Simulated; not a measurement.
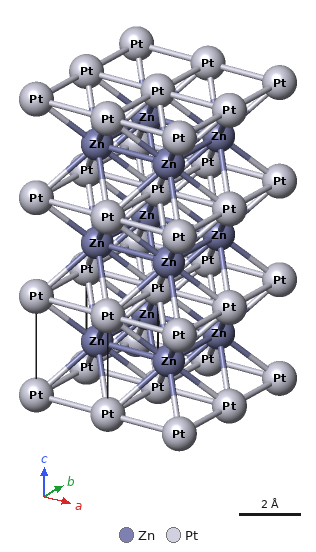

This is crystalline ZnPt (set up in P4/mmm). Style: ball-and-stick. Shown: the cell of the calculation, repeated 2 × 2 × 3 with one cell outlined, from a free direction.

All numbers below come from DFT, PBE, PAW with the program's default frozen-core files, scalar-relativistic. Settings: plane-wave cutoff 420 eV; k-point mesh 14 × 14 × 12; occupations fermi dirac; smearing width 0.03 eV; no spin polarisation.

Now this is done to it. All lengths are scaled by −2.0 % (volume −5.9 %), the atoms keeping their fractional coordinates. No relaxation follows.

### What is the effect?

It costs 47.2 meV per atom. Pressure: 2.5 GPa before, 16.0 GPa after. The principal stresses (compression positive) are 15.3 GPa along c and 16.3 GPa across it. All forces vanish by symmetry. Some distances before and after: Zn–Zn 2.864 → 2.806 Å, Pt–Pt 2.864 → 2.806 Å, Pt–Zn 2.680 → 2.626 Å. The space group stays P4/mmm (No. 123).

The changed structure in the same view:

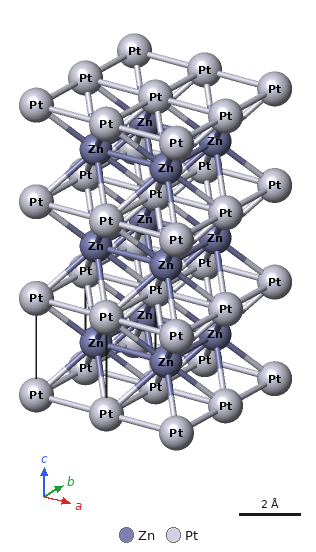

Run times: of two timed runs behind this (inputs of 2 atoms), the shorter took 6 s of wall time and the longer 22 s, on one thread (processor not recorded). The program was a development build.
